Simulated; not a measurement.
# ZnCdS$_{2}$: a failed or faulty run and its cure

System: ZnCdS$_{2}$ (P-4m2, 4 atoms in the cell).
Method of run A: DFT, PBE, plane waves, PAW, no spin polarisation.

The structure derives from a Materials Project entry. Some settings of this run were made unusual or wrong on purpose. The geometry comes from this level: r2SCAN. Text and figures count atoms from 1; the logs count them from 0 in places.

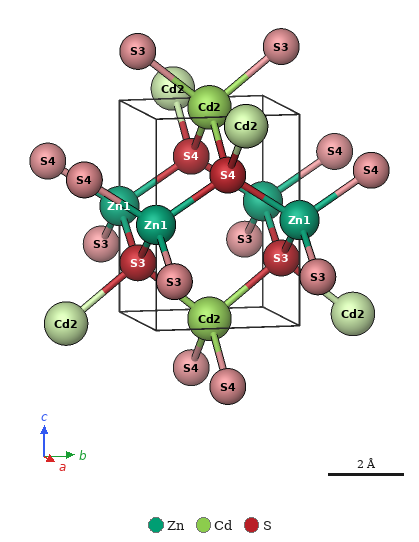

Fig. 1: The input geometry (ball-and-stick view of the cell of the calculation, seen slightly off an axis; neighbours outside the cell are drawn fainter; atoms are numbered from 1 in the order of the input). Near neighbours in the crystal (not all of them lie inside the picture): Zn has 4 S at 2.35 Å; Cd has 4 S at 2.53 Å; S has 2 Cd at 2.53 Å and 2 Zn at 2.35 Å.

The input, run A:
```yaml
crystal:
  lattice:
    - [3.9570878726, 0.0, 0.0]
    - [0.0, 3.9570878726, 0.0]
    - [0.0, 0.0, 5.7008858473]
  atoms:
    - { symbol: Zn, position: [0.0, 0.0, 0.5] }
    - { symbol: Cd, position: [0.5, 0.5, 0.0] }
    - { symbol: S, position: [0.5, 0.0, 0.275963294] }
    - { symbol: S, position: [0.0, 0.5, 0.724036706] }
kpoints:
  mp_grid: { grid: [4, 4, 4] }
hamiltonian:
  xc: pbe
scf:
  occupations: { method: fixed }
  n_extra_bands: 5
  max_iter: 96
output:
  forces: true
  stress: true
  eigenvalues: true
basis:
  ecutwfc: 120
```

Command:
```bash
dft run input.yaml --threads 4 --pin off --max-ram 4608MiB --backend cpu --events-out ev --progress --plain --runs-dir out
```

Hardware: 4 threads of Arm Neoverse N1, 54 GiB of memory available, shared host.

Output, shortened to warnings, some set-up lines, iterations and results (run A):
```
Warning: basis.ecutwfc = 120 eV is below the records' recommended 420 eV, and the density's cutoff is lower with it unless basis.ecutrho_ratio is high enough to keep the records' density cutoff: compare with a run at a higher cutoff
Basis set: ecut = 120 eV, 263 PW (Γ), exchange–correlation on 30×30×48 points (8 copies of the dense FFT grid, shifted against one another)
Symmetry: 8 space group operations
k-points: 18 of 64 (time reversal used)
Initial density: superposition of atomic densities (neutral atoms: chi_scale 0, normalization atom), corrected by the library's trained network
[...]
SCF iter   1: F=—  HF=-13197.787095 eV  |F-HF|=—  |Δ(HF+E_count)|=         —  Δρ=5.88e-1  dr2=2.08e2  ethr=1.77e-3  ⟨swp⟩=4.1  Hψ=1625  notcnv=0  defer=33
SCF iter   2: F=—  HF=-13101.086110 eV  |F-HF|=—  |Δ(HF+E_count)|=    9.67e1  Δρ=2.38e-1  dr2=3.00e1  ethr=1.77e-3  ⟨swp⟩=3.7  Hψ=1537  notcnv=0  defer=50
SCF iter   3: F=—  HF=-13081.301121 eV  |F-HF|=—  |Δ(HF+E_count)|=    1.98e1  Δρ=5.04e-2  dr2=1.50e0  ethr=1.77e-3  ⟨swp⟩=3.0  Hψ=1343  notcnv=0  defer=30
SCF iter   4: F=—  HF=-13080.498910 eV  |F-HF|=—  |Δ(HF+E_count)|=   8.02e-1  Δρ=4.13e-3  dr2=2.13e-2  ethr=1.77e-3  ⟨swp⟩=2.0  Hψ=1064  notcnv=0  defer=52
SCF iter   5: F=—  HF=-13080.549748 eV  |F-HF|=—  |Δ(HF+E_count)|=   5.08e-2  Δρ=1.11e-3  dr2=1.66e-3  ethr=4.85e-5  ⟨swp⟩=2.0  Hψ=918  notcnv=0  defer=53
SCF iter   6: F=—  HF=-13080.551006 eV  |F-HF|=—  |Δ(HF+E_count)|=   1.26e-3  Δρ=3.50e-4  dr2=1.78e-4  ethr=3.78e-6  ⟨swp⟩=2.0  Hψ=615  notcnv=0  defer=53
SCF iter   7: F=—  HF=-13080.551184 eV  |F-HF|=—  |Δ(HF+E_count)|=   1.78e-4  Δρ=1.04e-4  dr2=1.36e-5  ethr=4.05e-7  ⟨swp⟩=2.8  Hψ=782  notcnv=0  defer=40
SCF iter   8: F=—  HF=-13080.542385 eV  |F-HF|=—  |Δ(HF+E_count)|=   8.80e-3  Δρ=8.32e-5  dr2=5.58e-6  ethr=3.10e-8  ⟨swp⟩=2.0  Hψ=857  notcnv=0  defer=35
SCF iter   9: F=—  HF=-13080.542384 eV  |F-HF|=—  |Δ(HF+E_count)|=   8.52e-7  Δρ=3.82e-5  dr2=9.96e-7  ethr=1.27e-8  ⟨swp⟩=2.0  Hψ=533  notcnv=0  defer=36
SCF iter  10: F=-13080.542385 eV  HF=-13080.542385 eV  |F-HF|=1.15e-8  |Δ(HF+E_count)|=   7.08e-7  Δρ=6.85e-6  dr2=3.73e-8  ethr=2.27e-10  ⟨swp⟩=7.7  Hψ=2190  notcnv=0
SCF 1 converged in 10 iterations: F = -13080.542385 eV  dr2 = 3.73e-8
SCF converged after 10 iterations
Free energy (F): -13080.542385 eV
Harris-Foulkes:  -13080.542385 eV  (|F-HF|=1.15e-8)
Internal energy: -13080.542385 eV  (E = F + TS)
E sigma→0 (E₀):  -13080.542385 eV
Fermi energy:    6.683899 eV
--- Per-component energies (eV) ---
  E_band       = -897.596731
  E_kinetic    = 1096.782280
  E_local      = -5285.194668  (includes V_loc(G=0)·N_el)
  E_nonlocal   = 501.225921
  E_hartree    = 2072.938280
  E_xc         = -563.750406
  E_vxc        = -521.291827  (∫ρ·V_xc dr)
  E_paw        = -6967.176572  (= ΣΔE_a)
  E_vpaw       = -833.940462  (= ΣTr[D̂ρ^β])
  E_aug_tail   = -1.054070  (compensation charges beyond the density's cutoff)
  E_ewald      = -3934.313148
  E_smearing   = -0.000000  (= −TS)
  E_closure    = 0.000000  (closes the sum)
  Σ components = -13080.542385   (vs F -13080.542385, Δ=0.00e0)
--- Forces (eV/Å), atoms counted from 1 ---
  atom   1  Zn    -0.00000000     0.00000000     0.00000000
  atom   2  Cd    -0.00000000     0.00000000     0.00000000
  atom   3  S      0.00000000     0.00000000     1.90833158
  atom   4  S      0.00000000     0.00000000    -1.90833158
  max |Σ_I F_I| component: 2.78e-17 eV/Å
--- Stress (GPa, compression-positive) ---
        5.664402       0.000000      -0.000000
        0.000000       5.664402       0.000000
       -0.000000       0.000000      12.881999
  P = ⅓ Tr σ = 8.0703 GPa (80.703 kbar)
```

> Diagnose this run and give a change of the input that cures it.

Some settings of this run were drawn to be unusual or wrong. It converged; results that depend on the unusual settings are not reference values. The program warns: the cutoff is below the recommended one.

A run of the same system that converges differs from this input as follows (lines with − go, lines with + come):
```diff
-  max_iter: 96
-basis:
-  ecutwfc: 120
```

Output, shortened to warnings, some set-up lines, iterations and results (run B):
```
Basis set: ecut = 420 eV, 1763 PW (Γ), exchange–correlation on 54×54×80 points (8 copies of the dense FFT grid, shifted against one another)
Symmetry: 8 space group operations
k-points: 18 of 64 (time reversal used)
Initial density: superposition of atomic densities (neutral atoms: chi_scale 0, normalization atom), corrected by the library's trained network
[...]
SCF iter   1: F=—  HF=-13380.454685 eV  |F-HF|=—  |Δ(HF+E_count)|=         —  Δρ=5.28e-4  dr2=2.20e-4  ethr=1.77e-3  ⟨swp⟩=5.0  Hψ=1756  notcnv=0  defer=47
SCF iter   2: F=—  HF=-13380.455880 eV  |F-HF|=—  |Δ(HF+E_count)|=   1.20e-3  Δρ=3.20e-4  dr2=6.91e-5  ethr=5.01e-7  ⟨swp⟩=3.1  Hψ=1185  notcnv=0  defer=53
SCF iter   3: F=—  HF=-13380.456047 eV  |F-HF|=—  |Δ(HF+E_count)|=   1.67e-4  Δρ=1.47e-4  dr2=1.90e-5  ethr=1.57e-7  ⟨swp⟩=2.0  Hψ=653  notcnv=0  defer=46
SCF iter   4: F=—  HF=-13380.456078 eV  |F-HF|=—  |Δ(HF+E_count)|=   3.13e-5  Δρ=5.70e-5  dr2=2.67e-6  ethr=4.32e-8  ⟨swp⟩=2.0  Hψ=792  notcnv=0  defer=50
SCF iter   5: F=—  HF=-13380.456079 eV  |F-HF|=—  |Δ(HF+E_count)|=   1.63e-7  Δρ=2.36e-5  dr2=6.19e-7  ethr=6.08e-9  ⟨swp⟩=2.0  Hψ=653  notcnv=0  defer=51
SCF iter   6: F=-13380.456079 eV  HF=-13380.456079 eV  |F-HF|=3.10e-8  |Δ(HF+E_count)|=   5.20e-7  Δρ=6.02e-6  dr2=5.47e-8  ethr=2.27e-10  ⟨swp⟩=8.2  Hψ=2695  notcnv=0
SCF 1 converged in 6 iterations: F = -13380.456079 eV  dr2 = 5.47e-8
SCF converged after 6 iterations
Free energy (F): -13380.456079 eV
Harris-Foulkes:  -13380.456079 eV  (|F-HF|=3.10e-8)
Internal energy: -13380.456079 eV  (E = F + TS)
E sigma→0 (E₀):  -13380.456079 eV
Fermi energy:    6.431410 eV
--- Per-component energies (eV) ---
  E_band       = -503.931084
  E_kinetic    = 850.070672
  E_local      = -6098.697733  (includes V_loc(G=0)·N_el)
  E_nonlocal   = 705.167846
  E_hartree    = 2718.110220
  E_xc         = -508.148966
  E_vxc        = -448.478917  (∫ρ·V_xc dr)
  E_paw        = -7112.644627  (= ΣΔE_a)
  E_vpaw       = -948.208923  (= ΣTr[D̂ρ^β])
  E_aug_tail   = -0.000343  (compensation charges beyond the density's cutoff)
  E_ewald      = -3934.313148
  E_smearing   = -0.000000  (= −TS)
  E_closure    = 0.000000  (closes the sum)
  Σ components = -13380.456079   (vs F -13380.456079, Δ=0.00e0)
--- Forces (eV/Å), atoms counted from 1 ---
  atom   1  Zn    -0.00000000     0.00000000     0.00000000
  atom   2  Cd    -0.00000000     0.00000000     0.00000000
  atom   3  S      0.00000000     0.00000000    -0.02958582
  atom   4  S      0.00000000     0.00000000     0.02958582
  max |Σ_I F_I| component: 1.04e-17 eV/Å
--- Stress (GPa, compression-positive) ---
        1.903352       0.000000      -0.000000
        0.000000       1.903352       0.000000
       -0.000000       0.000000       1.662721
  P = ⅓ Tr σ = 1.8231 GPa (18.231 kbar)
```

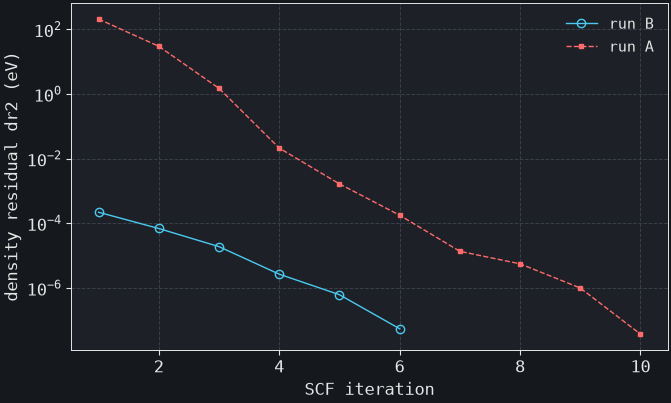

Fig. 2: Convergence of the two runs: density residual dr2 against the SCF iteration. Run B takes 6 iterations in all, and run A takes 10.

The two runs side by side:

```tsv
quantity	run A	run B
outcome	converged	converged
free energy per atom (eV)	−3270.1356	−3345.1140
gap on the mesh (eV)	0.26	1.44
pressure (GPa)	8.07	1.82
largest force (eV/Å)	1.908	0.030
SCF iterations	10	6
irreducible k-points	18	18
plane waves at Γ	263	1763
wall time (shared host)	0.95 s	2.1 s
```

The free energy of run B is 74978.4 meV per atom lower, which comes mainly from the change of cutoff or grids; a solver setting shouldn't move a converged energy. The gap on the mesh goes from 0.26 to 1.44 eV. The pressure goes from 8.07 to 1.82 GPa. The largest force goes from 1.908 to 0.030 eV/Å. More plane waves can only lower the energy of a fixed Hamiltonian, so the higher cutoff gives the lower value. The SCF takes 6 iterations against 10. The plane waves at Γ go from 263 to 1763.
